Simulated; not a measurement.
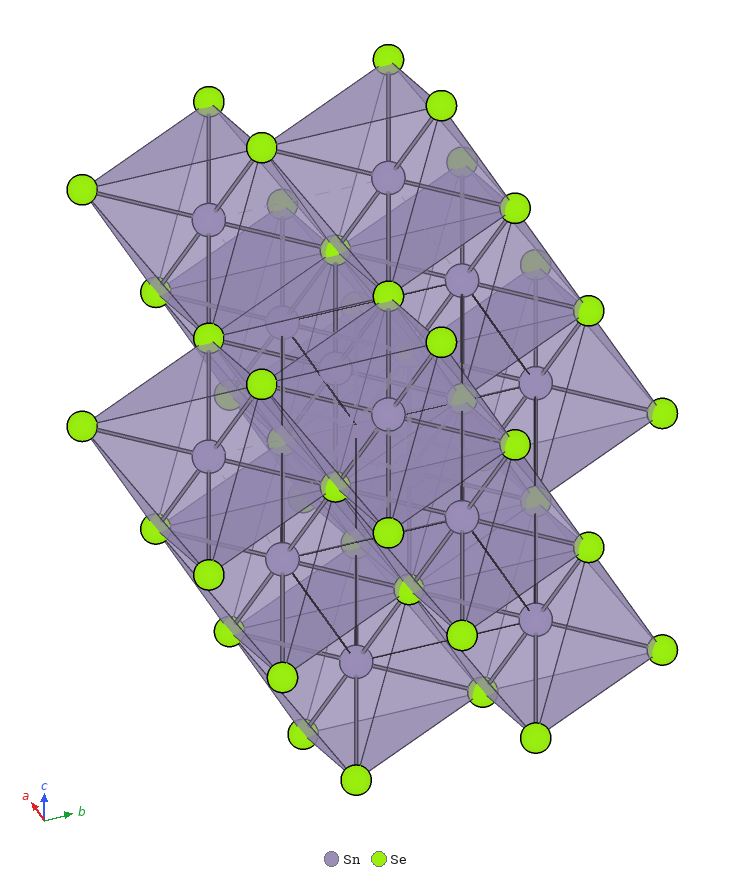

The crystal in a polyhedral representation, seen from a general direction. The drawing covers 2×1×1 cells, and the solid lines enclose one conventional unit cell. Some atoms of the next cells are drawn as well.

SnSe, space group I4/mmm (No. 139), a = 4.20 Å, b = 4.20 Å, c = 6.24 Å, α = 90.00°, β = 90.00°, γ = 90.00°.

Computational set-up: DFT PBEsol, scalar-relativistic, plane waves, PAW, a basis cut at 420 eV, k-points about 0.23 Å⁻¹ apart, Gaussian smearing of 0.05 eV, no spin polarisation.

> Is it conducting or gapped at this level?

A semiconductor at this level, with a gap of 0.65 eV on the k-mesh (the true edges may lie between mesh points, so the gap can be somewhat smaller).

> What pressure does the cell stand under at this volume?

The computed pressure is -2.2 GPa (stretched: it would shrink). The stress isn't hydrostatic: its largest component is 5.3 GPa in size.

The structure comes from a structure as deposited in the Crystallography Open Database. The cell was then strained or its atoms displaced on purpose. The program was used for an electronic-structure calculation on it.

Cost: the PBEsol single point behind this (2 atoms in its input) took 3.8 s of wall time on one thread (processor not recorded). The program was a development build.
